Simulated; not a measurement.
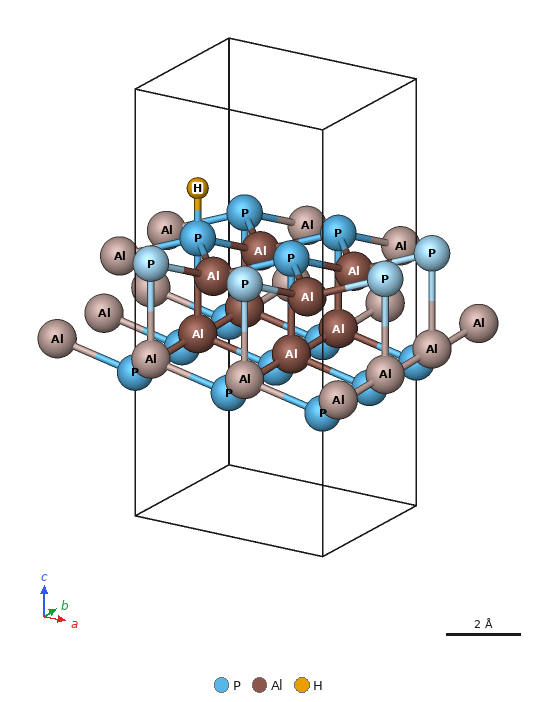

Fig. 1: The structure as given in the input (ball-and-stick view of the cell of the calculation, with the vacuum cut short, seen slightly off an axis; neighbours outside the cell are drawn fainter). An atom can appear more than once, as a periodic image.

## Geometry relaxation of Al₈P₈H (part 1 of 3)

System: Al₈P₈H (slab, 17 atoms in the cell).
Method: DFT PBE, scalar-relativistic, plane waves, PAW, PAW set soft_1, spin-polarised.

The structure derives from an entry of the Crystallography Open Database. The input holds or restrains some coordinates. Forces given for the steps count only the free coordinates.

## Input
```yaml
crystal:
  lattice:
    - [7.7873963491, 0.0, 0.0]
    - [-3.8936981745, 6.7440830676, 0.0]
    - [0.0, 0.0, 18.9407110226]
  atoms:
    - { symbol: P, position: [0.0, 0.0, 0.2111853138] }
    - { symbol: P, position: [0.0, 0.5, 0.2111853138] }
    - { symbol: P, position: [0.5, 0.0, 0.2111853138] }
    - { symbol: P, position: [0.5, 0.5, 0.2111853138] }
    - { symbol: Al, position: [0.1666666667, 0.3333333333, 0.2531477201] }
    - { symbol: Al, position: [0.1666666667, 0.8333333333, 0.2531477201] }
    - { symbol: Al, position: [0.6666666667, 0.3333333333, 0.2531477201] }
    - { symbol: Al, position: [0.6666666667, 0.8333333333, 0.2531477201] }
    - { symbol: P, position: [0.1666666667, 0.3333333333, 0.392842223] }
    - { symbol: P, position: [0.1666666667, 0.8333333333, 0.392842223] }
    - { symbol: P, position: [0.6666666667, 0.3333333333, 0.392842223] }
    - { symbol: P, position: [0.6666666667, 0.8333333333, 0.392842223] }
    - { symbol: Al, position: [0.3333333333, 0.1666666667, 0.3592872232] }
    - { symbol: Al, position: [0.3333333333, 0.6666666667, 0.3592872232] }
    - { symbol: Al, position: [0.8333333333, 0.1666666667, 0.3592872232] }
    - { symbol: Al, position: [0.8333333333, 0.6666666667, 0.3592872232] }
    - { symbol: H, position: [0.1666666667, 0.3333333333, 0.4657011562], spin: 1.0 }
basis:
  ecutwfc: 420
kpoints:
  mp_grid: { grid: [6, 6, 1] }
hamiltonian:
  xc: pbe
  pseudopotentials: { kind: paw, paw: { folder: soft_1 } }
scf:
  occupations: { method: gaussian, width: 0.05 }
output:
  forces: true
  eigenvalues: true
  populations: true
magnetization:
  spin_polarized: true
relax:
  adjacent_minimum: "off"
  f_tol: 0.025
  max_steps: 16
  constraints:
    - { sites: [0, 1, 2, 3, 4, 5, 6, 7, 8, 9, 10, 11, 12, 13, 14, 15] }
    - { sites: [16], fix: xy }
efield:
  axis: 3
  dipole_correction: true
  ramp_width: 0.04
```

Launched with:
```bash
dft run input.yaml --threads 1 --pin off --max-ram 3072MiB --backend cpu --events-out ev --progress --plain --runs-dir out
```

## Log
```
Engine: dft, x86_64-unknown-linux-gnu
Pseudopotentials: kind: paw
Pseudopotential: P, paw, valence charge 5, recommended cutoff 420 eV (normal), [file]
Pseudopotential: Al, paw, valence charge 3, recommended cutoff 420 eV (normal), [file]
Pseudopotential: H, paw, valence charge 1, recommended cutoff 420 eV (normal), [file]
Functional definition: PBE
  parameter kappa = 0.804
  parameter beta = 0.06672455060314922
  exchange = pbe_x(kappa = kappa, mu = beta*pi^2/3)
  correlation = pbe_c(beta = beta)
Crystal: 17 atoms, lattice volume = 994.744 Å³
Basis set: ecut = 420 eV, 19305 PW (Γ), exchange–correlation on 108×108×256 points (8 copies of the dense FFT grid, shifted against one another)
Bands: 50, of which v1, the nominal top of the filled ones, is band 33 counted from 1 (32 counted from 0)
Symmetry: 6 space group operations
k-points: 7 of 36 (time reversal used)
Non-local potential: P, projectors of the file, l = 0: 2, l = 1: 2, l = 2: 1
Non-local potential: Al, projectors of the file, l = 0: 2, l = 1: 2, l = 2: 1
Non-local potential: H, projectors of the file, l = 0: 2, l = 1: 1
PAW form: soft (Blöchl's): semilocal exchange-correlation on the pseudo side does not see the compensation charge
PAW one-centre angular grid: P, 110 points (default); XC on 64 Gauss nodes
PAW one-centre angular grid: Al, 110 points (default); XC on 64 Gauss nodes
PAW one-centre angular grid: H, 110 points (default); XC on 64 Gauss nodes
Initial density: superposition of atomic densities (neutral atoms: chi_scale 0, normalization atom)
Starting moments: Σ|m| = 1 μB on 1 of 17 sites
Initial wavefunctions: pseudopotential atomic-orbital guess
Functional: x = pbe(κ = 0.804, μ = 0.2195149727645171), c = pbe(β = 0.06672455060314922)
SCF iter   1: F=—  HF=-10366.253533 eV  |F-HF|=—  |Δ(HF+E_count)|=         —  Δρ=1.45e-2 (↑1.34e-2 ↓1.45e-2)  dr2=1.28e1  dr2_m=2.27e-1  M=0.109 μB ∫|m|=0.397 μB  β_m=0.30  ethr=3.10e-3  p=0.000 e·Å  D=1.84e-8 V/Å  ΔV_dip=-0.00 eV  dr2_dipole=1.05e0  V_vac-E_F(+/−)=5.91/5.91 eV  ⟨swp⟩=9.1  Hψ=4315  notcnv=0  defer=49
efield: sawtooth ramp at fractional position 0.8184 (placed from the atoms, in the widest stretch of the axis that holds none; the zero of the levels goes with the place), width 0.0400; the density the first Hamiltonian is built on has a dipole p = 0.000 e·Å; the dipole correction subtracts the counter field D = 1.84e-8 V/Å, which shifts the + side's vacuum level by -0.00 eV against the − side's; the planar-averaged density in the ramp window peaks in size at 7.3e-8 e/Å³
preconditioner: auto → LDOS  [metal: Δε(μ)=0.017 eV  Ē_g=8.304 eV  σ=0.050 eV  W_gap=0.19  n_scr=82 (ndim 8)  ℏωp=9.5 eV  f_vac=0.569  D(μ)=6.82/eV (n_scr^D=24)]
spin=Collinear: LDOS preconditioning applied to the charge; magnetization (m = ρ↑ − ρ↓) channel mixes plain (no charge-response kernel on spin).
SCF iter   2: F=—  HF=-10364.797501 eV  |F-HF|=—  |Δ(HF+E_count)|=    1.46e0  Δρ=1.07e-2 (↑9.27e-3 ↓1.07e-2)  dr2=6.14e0  dr2_m=1.51e-1  M=0.102 μB ∫|m|=0.310 μB  β_m=0.30  ethr=3.10e-3  p=0.139 e·Å  D=2.52e-2 V/Å  ΔV_dip=-0.48 eV  dr2_dipole=4.46e-1  V_vac-E_F(+/−)=5.15/5.63 eV  ⟨swp⟩=2.9  Hψ=1316  notcnv=0  defer=151  κ⁻¹=1.0e0(r=1)
SCF iter   3: F=—  HF=-10363.454173 eV  |F-HF|=—  |Δ(HF+E_count)|=    1.34e0  Δρ=4.91e-3 (↑3.68e-3 ↓4.91e-3)  dr2=7.44e-1  dr2_m=9.06e-2  M=0.127 μB ∫|m|=0.270 μB  β_m=0.30  ethr=3.10e-3  p=0.370 e·Å  D=6.72e-2 V/Å  ΔV_dip=-1.27 eV  dr2_dipole=1.49e-2  V_vac-E_F(+/−)=3.79/5.06 eV  ⟨swp⟩=3.4  Hψ=1219  notcnv=0  defer=151  κ⁻¹=5.8e-3(r=2)
SCF iter   4: F=—  HF=-10363.460306 eV  |F-HF|=—  |Δ(HF+E_count)|=   6.13e-3  Δρ=3.45e-3 (↑2.58e-3 ↓3.45e-3)  dr2=2.47e-1  dr2_m=5.83e-2  M=0.083 μB ∫|m|=0.219 μB  β_m=0.30  ethr=1.14e-3  p=0.373 e·Å  D=6.79e-2 V/Å  ΔV_dip=-1.29 eV  dr2_dipole=1.36e-2  V_vac-E_F(+/−)=3.72/5.00 eV  ⟨swp⟩=2.1  Hψ=891  notcnv=0  defer=155  κ⁻¹=3.1e-3(r=3)
SCF iter   5: F=—  HF=-10363.487582 eV  |F-HF|=—  |Δ(HF+E_count)|=   2.73e-2  Δρ=2.46e-3 (↑1.98e-3 ↓2.46e-3)  dr2=8.43e-2  dr2_m=3.46e-2  M=0.059 μB ∫|m|=0.186 μB  β_m=0.30  ethr=3.79e-4  p=0.386 e·Å  D=7.02e-2 V/Å  ΔV_dip=-1.33 eV  dr2_dipole=2.57e-3  V_vac-E_F(+/−)=3.71/5.04 eV  ⟨swp⟩=2.3  Hψ=726  notcnv=0  defer=158  κ⁻¹=2.4e-3(r=4)
SCF iter   6: F=—  HF=-10363.501971 eV  |F-HF|=—  |Δ(HF+E_count)|=   1.44e-2  Δρ=1.67e-3 (↑1.52e-3 ↓1.67e-3)  dr2=1.36e-2  dr2_m=2.12e-2  M=0.048 μB ∫|m|=0.156 μB  β_m=0.30  ethr=1.30e-4  p=0.389 e·Å  D=7.07e-2 V/Å  ΔV_dip=-1.34 eV  dr2_dipole=2.92e-5  V_vac-E_F(+/−)=3.77/5.10 eV  ⟨swp⟩=2.1  Hψ=966  notcnv=0  defer=158  κ⁻¹=1.8e-4(r=5)
SCF iter   7: F=—  HF=-10363.515785 eV  |F-HF|=—  |Δ(HF+E_count)|=   1.38e-2  Δρ=1.24e-3 (↑1.24e-3 ↓1.18e-3)  dr2=2.12e-3  dr2_m=1.29e-2  M=0.042 μB ∫|m|=0.132 μB  β_m=0.40  ethr=2.10e-5  p=0.381 e·Å  D=6.93e-2 V/Å  ΔV_dip=-1.31 eV  dr2_dipole=6.50e-5  V_vac-E_F(+/−)=3.83/5.14 eV  ⟨swp⟩=2.2  Hψ=1100  notcnv=0  defer=158
Mixer restart at iter 7: flushing history
spin-set hold released at iteration 7 (site moments contracting): the magnetisation degrees of freedom join the quasi-Newton model from the next iteration; the mixer history was flushed
SCF iter   8: F=—  HF=-10363.526989 eV  |F-HF|=—  |Δ(HF+E_count)|=   1.12e-2  Δρ=8.59e-4 (↑8.59e-4 ↓8.38e-4)  dr2=1.11e-3  dr2_m=6.33e-3  M=0.034 μB ∫|m|=0.106 μB  β_m=0.65  ethr=3.27e-6  p=0.380 e·Å  D=6.91e-2 V/Å  ΔV_dip=-1.31 eV  dr2_dipole=3.32e-5  V_vac-E_F(+/−)=3.83/5.14 eV  ⟨swp⟩=2.1  Hψ=1065  notcnv=0  defer=158
density mixer auto → msr1: a metal under ldos (density of states about μ 0.52 of a free-electron gas's, 82 screened modes)
SCF iter   9: F=—  HF=-10363.538632 eV  |F-HF|=—  |Δ(HF+E_count)|=   1.16e-2  Δρ=1.00e-4 (↑1.00e-4 ↓8.52e-5)  dr2=7.90e-5  dr2_m=7.04e-5  M=0.011 μB ∫|m|=0.032 μB  β_m=0.78  ethr=1.71e-6  p=0.377 e·Å  D=6.86e-2 V/Å  ΔV_dip=-1.30 eV  dr2_dipole=9.72e-7  V_vac-E_F(+/−)=3.84/5.14 eV  ⟨swp⟩=3.0  Hψ=1601  notcnv=0  defer=158
SCF iter  10: F=—  HF=-10363.538893 eV  |F-HF|=—  |Δ(HF+E_count)|=   2.61e-4  Δρ=3.78e-5 (↑3.78e-5 ↓3.51e-5)  dr2=2.90e-5  dr2_m=9.55e-6  M=0.006 μB ∫|m|=0.015 μB  β_m=0.82  ethr=1.21e-7  p=0.376 e·Å  D=6.84e-2 V/Å  ΔV_dip=-1.29 eV  dr2_dipole=3.78e-6  V_vac-E_F(+/−)=3.84/5.14 eV  ⟨swp⟩=3.0  Hψ=1268  notcnv=0  defer=158
SCF iter  11: F=—  HF=-10363.538932 eV  |F-HF|=—  |Δ(HF+E_count)|=   3.87e-5  Δρ=1.62e-5 (↑1.51e-5 ↓1.62e-5)  dr2=1.14e-5  dr2_m=1.58e-6  M=0.004 μB ∫|m|=0.007 μB  β_m=0.79  ethr=2.40e-8  p=0.377 e·Å  D=6.85e-2 V/Å  ΔV_dip=-1.30 eV  dr2_dipole=1.39e-6  V_vac-E_F(+/−)=3.84/5.14 eV  ⟨swp⟩=20.9  Hψ=6027  notcnv=0
SCF iter  12: F=—  HF=-10363.538939 eV  |F-HF|=—  |Δ(HF+E_count)|=   7.19e-6  Δρ=6.60e-6 (↑6.60e-6 ↓5.77e-6)  dr2=6.60e-7  dr2_m=3.03e-7  M=0.002 μB ∫|m|=0.003 μB  β_m=0.89  ethr=1.76e-8  p=0.376 e·Å  D=6.85e-2 V/Å  ΔV_dip=-1.30 eV  dr2_dipole=5.78e-8  V_vac-E_F(+/−)=3.84/5.14 eV  ⟨swp⟩=8.6  Hψ=3149  notcnv=0
SCF iter  13: F=—  HF=-10363.538941 eV  |F-HF|=—  |Δ(HF+E_count)|=   1.70e-6  Δρ=2.86e-6 (↑2.68e-6 ↓2.86e-6)  dr2=4.14e-7  dr2_m=4.27e-8  M=0.001 μB ∫|m|=0.001 μB  β_m=0.80  ethr=1.02e-9  p=0.376 e·Å  D=6.85e-2 V/Å  ΔV_dip=-1.30 eV  dr2_dipole=2.66e-8  V_vac-E_F(+/−)=3.84/5.14 eV  ⟨swp⟩=6.9  Hψ=2602  notcnv=0
SCF iter  14: F=-10363.538941 eV  HF=-10363.538941 eV  |F-HF|=3.07e-8  |Δ(HF+E_count)|=   1.24e-7  Δρ=1.01e-6 (↑1.01e-6 ↓9.85e-7)  dr2=2.25e-8  dr2_m=7.66e-9  M=0.001 μB ∫|m|=0.001 μB  ethr=6.36e-10  p=0.376 e·Å  D=6.85e-2 V/Å  ΔV_dip=-1.30 eV  dr2_dipole=2.92e-9  V_vac-E_F(+/−)=3.84/5.14 eV  ⟨swp⟩=4.5  Hψ=1931  notcnv=0
WARN: the starting moments were not kept: the SCF closed with an absolute magnetisation of 8.1e-4 μB, where they sum to 1 μB in size (1 site). That is at most 0.1 of that sum. Measured as dr2_m measures the in/out step, that magnetisation stands 1.5e-8 eV from none, at or under the dr2_threshold of 1.6e-5 eV: it is no larger than a step whose dr2_m would equal this threshold. The system may hold no moment; this SCF shows only that its start led to no more than that. To try another start: raise the starting moments (crystal.atoms[].spin, magnetization.per_species, magnetization.initial_magnetization, or on a non-collinear deck that types none of these the spinor_matrix: blocks that start its atoms; where the total moment is fixed, keep their sum and leave initial_magnetization as it is; typed ones take the place of any that the run laid by itself, positive ones on a crystal's lanthanoids without a Hubbard term where scf.initial_density.shell_occupations: [] is typed) or, if the notice of its spin-set hold's release reads "site moments contracting" or "site moments show no strong build", lengthen the hold (scf.mixing.spin_hold: { on: { confirm: 4 } }). Each may lead to a state that holds a moment. A second SCF, from the converged charge density, with the starting moments and any scf.initial_density.shell_occupations laid on it anew, would have followed, and was not run: the deck does not ask for one (magnetization.retry_lost_moments is false, the default). To let it run, set magnetization.retry_lost_moments: true and run the deck again, where that key's refused combinations let it; where memory then withholds it, that run's warning says so.
SCF 1 converged in 14 iterations: F = -10363.538941 eV  dr2 = 2.25e-8
  greatest PAW one-centre occupation: 0.800 electrons in one spin orbital (limit 2), on the P atom at site 3 (counted from 0), in its partial waves of l = 0
relax step   1: F+E_penalty+E_count = -10363.53894070 eV  Δ(F+E_penalty+E_count) = +0.000e0 eV  max|allowed force component| = 1.367e0 eV/Å  Δτ_max = 0.0000 Å  (14 SCF iters, dr2 threshold 1.56e-5 eV, accepted)
Initial density: handed on by an earlier stage of this run
Starting moments: Σ|m| = 1 μB on 1 of 17 sites; this step starts from the density that it was given
Initial wavefunctions: those handed on with the density
iter 1 solved again at ethr=6.34e-6 eV; its pass at ethr=3.10e-3 eV (dr2=4.12e-3 eV) is discarded
```

A run of the PBE relaxation behind this (17 atoms in its input) took 11 min of wall time on one thread of Arm Neoverse N1, with a peak memory of 1.3 GiB. The host was shared, and the program was a development build.
